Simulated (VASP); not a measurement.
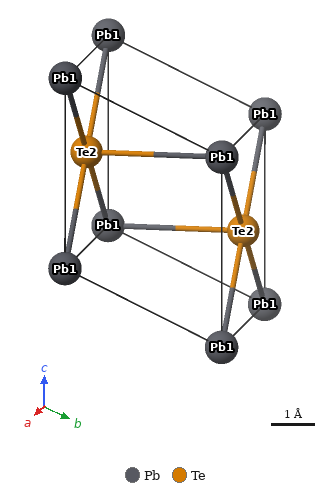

Fig. 1: The starting structure (ball-and-stick view of the reduced cell, seen slightly off an axis; atoms are numbered from 1 in the order of the input). An atom can appear more than once, as a periodic image.

**Molecular dynamics of PbTe (part 1 of 3)**

- system: PbTe (2 atoms in the cell)
- method: Kohn-Sham DFT of a periodic cell, PBE with D3(BJ), VASP PAW PBE potentials, recommended, no spin polarisation (VASP 6.6.1)

The structure derives from an entry of the Crystallography Open Database.

## OSZICAR
```
N       E                     dE             d eps       ncg     rms          rms(c)
DAV:   1     0.150651275438E+03    0.15065E+03   -0.93086E+03  1772   0.137E+03
DAV:   2     0.355023853278E+01   -0.14710E+03   -0.14443E+03  1836   0.336E+02
DAV:   3    -0.733651877842E+01   -0.10887E+02   -0.10598E+02  2370   0.972E+01
DAV:   4    -0.760964034438E+01   -0.27312E+00   -0.27304E+00  2082   0.188E+01
DAV:   5    -0.761965743922E+01   -0.10017E-01   -0.10017E-01  2458   0.319E+00    0.342E+00
RMM:   6    -0.749937970308E+01    0.12028E+00   -0.15066E-01  1764   0.300E+00    0.211E+00
RMM:   7    -0.749721902560E+01    0.21607E-02   -0.94023E-02  1814   0.180E+00    0.847E-01
RMM:   8    -0.749788002561E+01   -0.66100E-03   -0.10746E-02  1810   0.180E+00    0.951E-02
RMM:   9    -0.749763489502E+01    0.24513E-03   -0.31097E-03  1820   0.673E-01    0.752E-02
RMM:  10    -0.749766627922E+01   -0.31384E-04   -0.76173E-04  2073   0.324E-01    0.509E-02
RMM:  11    -0.749766066681E+01    0.56124E-05   -0.13254E-04  1874   0.124E-01    0.244E-02
RMM:  12    -0.749766496167E+01   -0.42949E-05   -0.33397E-05  1312   0.737E-02
      1 T=    93. E= -.82783116E+01 F= -.83023173E+01 E0= -.83023173E+01  EK= 0.24006E-01 SP= 0.00E+00 SK= 0.00E+00
       N       E                     dE             d eps       ncg     rms          rms(c)
DAV:   1    -0.749765382147E+01    0.68453E-05   -0.58471E-03  2190   0.511E-01    0.132E-02
RMM:   2    -0.749766144727E+01   -0.76258E-05   -0.82449E-05  1668   0.109E-01    0.596E-03
RMM:   3    -0.749766354796E+01   -0.21007E-05   -0.22456E-05  1093   0.639E-02    0.289E-03
RMM:   4    -0.749766398778E+01   -0.43982E-06   -0.66942E-06   942   0.483E-02
      2 T=    85. E= -.82803252E+01 F= -.83023164E+01 E0= -.83023164E+01  EK= 0.21991E-01 SP= 0.00E+00 SK= 0.00E+00
       N       E                     dE             d eps       ncg     rms          rms(c)
DAV:   1    -0.749765785789E+01    0.56901E-05   -0.51457E-04  2202   0.184E-01    0.951E-03
RMM:   2    -0.749765976346E+01   -0.19056E-05   -0.21717E-05  1108   0.464E-02    0.468E-03
RMM:   3    -0.749765999867E+01   -0.23521E-06   -0.35448E-06   933   0.301E-02    0.310E-03
RMM:   4    -0.749766017675E+01   -0.17809E-06   -0.15928E-06   915   0.204E-02
      3 T=    82. E= -.82811906E+01 F= -.83023126E+01 E0= -.83023126E+01  EK= 0.21122E-01 SP= 0.00E+00 SK= 0.00E+00
       N       E                     dE             d eps       ncg     rms          rms(c)
DAV:   1    -0.749765269001E+01    0.73087E-05   -0.21294E-04  1584   0.128E-01    0.251E-03
RMM:   2    -0.749765341008E+01   -0.72007E-06   -0.71030E-06   913   0.299E-02    0.117E-03
RMM:   3    -0.749765352849E+01   -0.11841E-06   -0.19924E-06   794   0.224E-02    0.123E-03
RMM:   4    -0.749765358530E+01   -0.56804E-07   -0.87237E-07   724   0.141E-02
      4 T=    80. E= -.82815649E+01 F= -.83023061E+01 E0= -.83023061E+01  EK= 0.20741E-01 SP= 0.00E+00 SK= 0.00E+00
       N       E                     dE             d eps       ncg     rms          rms(c)
DAV:   1    -0.749764186382E+01    0.11665E-04   -0.66508E-04  2388   0.217E-01    0.344E-03
RMM:   2    -0.749764376807E+01   -0.19043E-05   -0.19478E-05   937   0.502E-02    0.196E-03
RMM:   3    -0.749764423077E+01   -0.46270E-06   -0.44851E-06   900   0.341E-02    0.187E-03
RMM:   4    -0.749764438777E+01   -0.15699E-06   -0.19882E-06   870   0.221E-02
      5 T=    79. E= -.82818909E+01 F= -.83022971E+01 E0= -.83022971E+01  EK= 0.20406E-01 SP= 0.00E+00 SK= 0.00E+00
       N       E                     dE             d eps       ncg     rms          rms(c)
DAV:   1    -0.749763153875E+01    0.12692E-04   -0.35451E-04  1956   0.166E-01    0.516E-03
RMM:   2    -0.749763325598E+01   -0.17172E-05   -0.17615E-05  1027   0.376E-02    0.206E-03
RMM:   3    -0.749763340801E+01   -0.15203E-06   -0.27202E-06   893   0.261E-02    0.241E-03
RMM:   4    -0.749763350551E+01   -0.97501E-07   -0.11821E-06   884   0.163E-02
      6 T=    71. E= -.82840326E+01 F= -.83022864E+01 E0= -.83022864E+01  EK= 0.18254E-01 SP= 0.00E+00 SK= 0.00E+00
       N       E                     dE             d eps       ncg     rms          rms(c)
DAV:   1    -0.749761822877E+01    0.15179E-04   -0.42830E-04  2166   0.177E-01    0.418E-03
RMM:   2    -0.749761982755E+01   -0.15988E-05   -0.16693E-05   959   0.403E-02    0.278E-03
RMM:   3    -0.749762010557E+01   -0.27802E-06   -0.27956E-06   881   0.260E-02    0.302E-03
RMM:   4    -0.749762017928E+01   -0.73706E-07   -0.11568E-06   745   0.160E-02
      7 T=    62. E= -.82863475E+01 F= -.83022733E+01 E0= -.83022733E+01  EK= 0.15926E-01 SP= 0.00E+00 SK= 0.00E+00
       N       E                     dE             d eps       ncg     rms          rms(c)
DAV:   1    -0.749760570717E+01    0.14398E-04   -0.18524E-04  1486   0.130E-01    0.163E-03
RMM:   2    -0.749760636122E+01   -0.65404E-06   -0.64850E-06   893   0.233E-02    0.152E-03
RMM:   3    -0.749760643196E+01   -0.70740E-07   -0.11840E-06   766   0.174E-02    0.140E-03
RMM:   4    -0.749760647870E+01   -0.46743E-07   -0.51677E-07   736   0.109E-02
      8 T=    60. E= -.82868730E+01 F= -.83022598E+01 E0= -.83022598E+01  EK= 0.15387E-01 SP= 0.00E+00 SK= 0.00E+00
       N       E                     dE             d eps       ncg     rms          rms(c)
DAV:   1    -0.749758737744E+01    0.19055E-04   -0.55054E-04  1620   0.195E-01    0.572E-03
RMM:   2    -0.749758941171E+01   -0.20343E-05   -0.20146E-05  1041   0.505E-02    0.222E-03
RMM:   3    -0.749758968756E+01   -0.27585E-06   -0.52390E-06   892   0.366E-02    0.200E-03
RMM:   4    -0.749758985613E+01   -0.16857E-06   -0.23424E-06   883   0.235E-02
      9 T=    57. E= -.82876301E+01 F= -.83022434E+01 E0= -.83022434E+01  EK= 0.14613E-01 SP= 0.00E+00 SK= 0.00E+00
       N       E                     dE             d eps       ncg     rms          rms(c)
DAV:   1    -0.749757239270E+01    0.17295E-04   -0.23592E-04  2004   0.153E-01    0.368E-03
RMM:   2    -0.749757336339E+01   -0.97070E-06   -0.10585E-05   908   0.317E-02    0.241E-03
RMM:   3    -0.749757356153E+01   -0.19813E-06   -0.20137E-06   859   0.224E-02    0.241E-03
RMM:   4    -0.749757359840E+01   -0.36873E-07   -0.83882E-07   756   0.135E-02
     10 T=    53. E= -.82884409E+01 F= -.83022274E+01 E0= -.83022274E+01  EK= 0.13787E-01 SP= 0.00E+00 SK= 0.00E+00
       N       E                     dE             d eps       ncg     rms          rms(c)
DAV:   1    -0.749755417946E+01    0.19382E-04   -0.87352E-05  1236   0.127E-01    0.282E-03
RMM:   2    -0.749755501195E+01   -0.83249E-06   -0.94246E-06   900   0.354E-02    0.173E-03
RMM:   3    -0.749755530132E+01   -0.28937E-06   -0.29595E-06   789   0.259E-02    0.149E-03
RMM:   4    -0.749755538241E+01   -0.81090E-07   -0.12867E-06   685   0.163E-02
     11 T=    68. E= -.82846027E+01 F= -.83022095E+01 E0= -.83022095E+01  EK= 0.17607E-01 SP= 0.00E+00 SK= 0.00E+00
       N       E                     dE             d eps       ncg     rms          rms(c)
DAV:   1    -0.749753146279E+01    0.23839E-04   -0.15855E-04  2094   0.156E-01    0.391E-03
RMM:   2    -0.749753252840E+01   -0.10656E-05   -0.11205E-05   912   0.262E-02    0.234E-03
RMM:   3    -0.749753262728E+01   -0.98872E-07   -0.11663E-06   810   0.152E-02    0.188E-03
RMM:   4    -0.749753267384E+01   -0.46567E-07   -0.42878E-07   660   0.969E-03
     12 T=    77. E= -.82822661E+01 F= -.83021871E+01 E0= -.83021871E+01  EK= 0.19921E-01 SP= 0.00E+00 SK= 0.00E+00
       N       E                     dE             d eps       ncg     rms          rms(c)
DAV:   1    -0.749750714902E+01    0.25478E-04   -0.15384E-04  2132   0.142E-01    0.410E-03
RMM:   2    -0.749750820042E+01   -0.10514E-05   -0.10939E-05   899   0.270E-02    0.114E-03
RMM:   3    -0.749750833061E+01   -0.13020E-06   -0.12321E-06   844   0.164E-02    0.861E-04
RMM:   4    -0.749750833932E+01   -0.87082E-08   -0.44013E-07   647   0.101E-02
     13 T=    75. E= -.82826589E+01 F= -.83021631E+01 E0= -.83021631E+01  EK= 0.19504E-01 SP= 0.00E+00 SK= 0.00E+00
       N       E                     dE             d eps       ncg     rms          rms(c)
DAV:   1    -0.749748159900E+01    0.26732E-04   -0.27789E-04  1884   0.176E-01    0.849E-03
RMM:   2    -0.749748340118E+01   -0.18022E-05   -0.17957E-05  1005   0.393E-02    0.127E-03
RMM:   3    -0.749748356672E+01   -0.16555E-06   -0.31998E-06   882   0.273E-02    0.162E-03
RMM:   4    -0.749748368492E+01   -0.11820E-06   -0.12964E-06   790   0.166E-02
     14 T=    80. E= -.82814974E+01 F= -.83021388E+01 E0= -.83021388E+01  EK= 0.20641E-01 SP= 0.00E+00 SK= 0.00E+00
       N       E                     dE             d eps       ncg     rms          rms(c)
DAV:   1    -0.749745585321E+01    0.27714E-04   -0.30463E-04  1506   0.186E-01    0.223E-03
RMM:   2    -0.749745735433E+01   -0.15011E-05   -0.16044E-05   971   0.391E-02    0.248E-03
RMM:   3    -0.749745766437E+01   -0.31003E-06   -0.36060E-06   850   0.291E-02    0.253E-03
RMM:   4    -0.749745773318E+01   -0.68815E-07   -0.15605E-06   771   0.180E-02
     15 T=    78. E= -.82819013E+01 F= -.83021133E+01 E0= -.83021133E+01  EK= 0.20212E-01 SP= 0.00E+00 SK= 0.00E+00
       N       E                     dE             d eps       ncg     rms          rms(c)
DAV:   1    -0.749743049449E+01    0.27170E-04   -0.11141E-04  1506   0.147E-01    0.309E-03
RMM:   2    -0.749743127701E+01   -0.78252E-06   -0.80641E-06   890   0.228E-02    0.294E-03
RMM:   3    -0.749743133821E+01   -0.61204E-07   -0.11176E-06   672   0.162E-02    0.249E-03
RMM:   4    -0.749743138817E+01   -0.49958E-07   -0.46455E-07   662   0.103E-02
     16 T=    70. E= -.82839649E+01 F= -.83020873E+01 E0= -.83020873E+01  EK= 0.18122E-01 SP= 0.00E+00 SK= 0.00E+00
       N       E                     dE             d eps       ncg     rms          rms(c)
DAV:   1    -0.749740600927E+01    0.25329E-04   -0.28240E-04  2070   0.172E-01    0.956E-03
RMM:   2    -0.749740737047E+01   -0.13612E-05   -0.15038E-05   920   0.372E-02    0.247E-03
RMM:   3    -0.749740767573E+01   -0.30526E-06   -0.28213E-06   878   0.259E-02    0.935E-04
RMM:   4    -0.749740772134E+01   -0.45609E-07   -0.10859E-06   784   0.154E-02
     17 T=    75. E= -.82827158E+01 F= -.83020640E+01 E0= -.83020640E+01  EK= 0.19348E-01 SP= 0.00E+00 SK= 0.00E+00
       N       E                     dE             d eps       ncg     rms          rms(c)
DAV:   1    -0.749737438498E+01    0.33291E-04   -0.28636E-04  2228   0.184E-01    0.238E-03
RMM:   2    -0.749737616045E+01   -0.17755E-05   -0.18204E-05   993   0.375E-02    0.211E-03
RMM:   3    -0.749737632189E+01   -0.16144E-06   -0.24387E-06   879   0.235E-02    0.167E-03
RMM:   4    -0.749737642354E+01   -0.10165E-06   -0.93727E-07   823   0.147E-02
     18 T=    80. E= -.82813922E+01 F= -.83020332E+01 E0= -.83020332E+01  EK= 0.20641E-01 SP= 0.00E+00 SK= 0.00E+00
       N       E                     dE             d eps       ncg     rms          rms(c)
DAV:   1    -0.749734416849E+01    0.32153E-04   -0.87598E-05  1090   0.138E-01    0.161E-03
RMM:   2    -0.749734478778E+01   -0.61928E-06   -0.59556E-06   875   0.268E-02    0.657E-04
RMM:   3    -0.749734491871E+01   -0.13093E-06   -0.16853E-06   728   0.183E-02    0.448E-04
RMM:   4    -0.749734498819E+01   -0.69479E-07   -0.71836E-07   663   0.123E-02
     19 T=    73. E= -.82832052E+01 F= -.83020022E+01 E0= -.83020022E+01  EK= 0.18797E-01 SP= 0.00E+00 SK= 0.00E+00
       N       E                     dE             d eps       ncg     rms          rms(c)
DAV:   1    -0.749731046385E+01    0.34455E-04   -0.89242E-05  1414   0.139E-01    0.651E-03
RMM:   2    -0.749731161926E+01   -0.11554E-05   -0.12067E-05   928   0.342E-02    0.117E-03
RMM:   3    -0.749731180132E+01   -0.18206E-06   -0.24622E-06   842   0.232E-02    0.115E-03
RMM:   4    -0.749731183356E+01   -0.32242E-07   -0.10069E-06   724   0.141E-02
     20 T=    73. E= -.82831466E+01 F= -.83019695E+01 E0= -.83019695E+01  EK= 0.18823E-01 SP= 0.00E+00 SK= 0.00E+00
```

## Parts of OUTCAR
```
PREC = Accurate
   ENCUT = 520
   EDIFF = 1E-5
   ISMEAR = 0
   LREAL = False
   LASPH = True
   NELM = 100
   ISIF = 2
   GGA = PE
   IVDW = 12
   IBRION = 0
   NSW = 20
   POTIM = 1.0
   TEBEG = 100.0
   ISYM = 0
   NELMIN = 4
 IVDW          = 12
 VDW_S6        =  1.00000000  s6, scaling of the dipole-dipole dispersion
 VDW_S8        =  0.78750002  s8, scaling of the dipole-quadrupole dispersion
 VDW_A1        =  0.42890000  a1, scaling of the critical radii
 VDW_A2        =  4.44070005  a2, offset of the critical radii
 VDW_RADIUS    = 50.20216178  two-body interaction cutoff (in Angstroms)
 VDW_CNRADIUS  = 21.16708996  CN, coordination number cutoff (in Angstroms)

 ion  position               nearest neighbor table
   1  0.000  0.000  0.000-   2 3.20   2 3.20   2 3.23   2 3.23   2 3.26   2 3.26
   2  0.500  0.500  0.500-   1 3.20   1 3.20   1 3.23   1 3.23   1 3.26   1 3.26

IMPORTANT INFORMATION: All symmetrisations will be switched off!
NOSYMM: (Re-)initialisation of all symmetry stuff for point group C_1.

----------------------------------------------------------------------------------------

                                     Primitive cell

  volume of cell :      67.4591

  direct lattice vectors                    reciprocal lattice vectors
    -0.008884000  3.242396000  3.213379000    -0.155637649  0.154939866  0.154429625
     3.179616000 -0.001666000  3.206160000     0.157969364 -0.153337011  0.155158390
     3.219150000  3.274712000 -0.041200000     0.154182128  0.151881491 -0.152826724

  length of vectors
     4.564977037  4.515464830  4.592206751     0.268473367  0.269333780  0.264945510

  position of ions in fractional coordinates (direct lattice)
     0.000000000  0.000000000  0.000000000
     0.500000000  0.500000000  0.500000000

  ion indices of the primitive-cell ions
   primitive index   ion index
                 1           1
                 2           2

----------------------------------------------------------------------------------------

 KPOINTS: Automatic mesh

Automatic generation of k-mesh.
 Grid dimensions read from file:
 generate k-points for:    5    5    5

 Generating k-lattice:

  Cartesian coordinates                     Fractional coordinates (reciprocal lattice)
    -0.031127530  0.030987973  0.030885925     0.200000000  0.000000000  0.000000000
     0.031593873 -0.030667402  0.031031678    -0.000000000  0.200000000 -0.000000000
     0.030836426  0.030376298 -0.030565345    -0.000000000 -0.000000000  0.200000000

  Length of vectors
     0.053694673  0.053866756  0.052989102

  Shift w.r.t. Gamma in fractional coordinates (k-lattice)
     0.000000000  0.000000000  0.000000000

 Subroutine IBZKPT returns following result:
 ===========================================

 Found     63 irreducible k-points:

 Following reciprocal coordinates:
            Coordinates               Weight
  0.000000  0.000000  0.000000      1.000000
  0.200000  0.000000 -0.000000      2.000000
  0.400000 -0.000000 -0.000000      2.000000
  0.000000  0.200000  0.000000      2.000000
  0.200000  0.200000  0.000000      2.000000
  0.400000  0.200000 -0.000000      2.000000
 -0.400000  0.200000  0.000000      2.000000
 -0.200000  0.200000  0.000000      2.000000
  0.000000  0.400000  0.000000      2.000000
  0.200000  0.400000 -0.000000      2.000000
  0.400000  0.400000 -0.000000      2.000000
 -0.400000  0.400000 -0.000000      2.000000
 -0.200000  0.400000  0.000000      2.000000
 -0.000000  0.000000  0.200000      2.000000
  0.200000  0.000000  0.200000      2.000000
  0.400000 -0.000000  0.200000      2.000000
 -0.400000  0.000000  0.200000      2.000000
 -0.200000  0.000000  0.200000      2.000000
 -0.000000  0.200000  0.200000      2.000000
  0.200000  0.200000  0.200000      2.000000
  0.400000  0.200000  0.200000      2.000000
 -0.400000  0.200000  0.200000      2.000000
 -0.200000  0.200000  0.200000      2.000000
  0.000000  0.400000  0.200000      2.000000
 [... further k-points ...]
```

Time and hardware: the PBE+D3(BJ) dynamics run behind this (2 atoms in its input) took 2.3 min on one MPI rank of Intel Xeon 6975P-C (Granite Rapids). Command: `mpirun -np 1 vasp_std > vasp.out`. The host was shared with other jobs, which can slow a run.
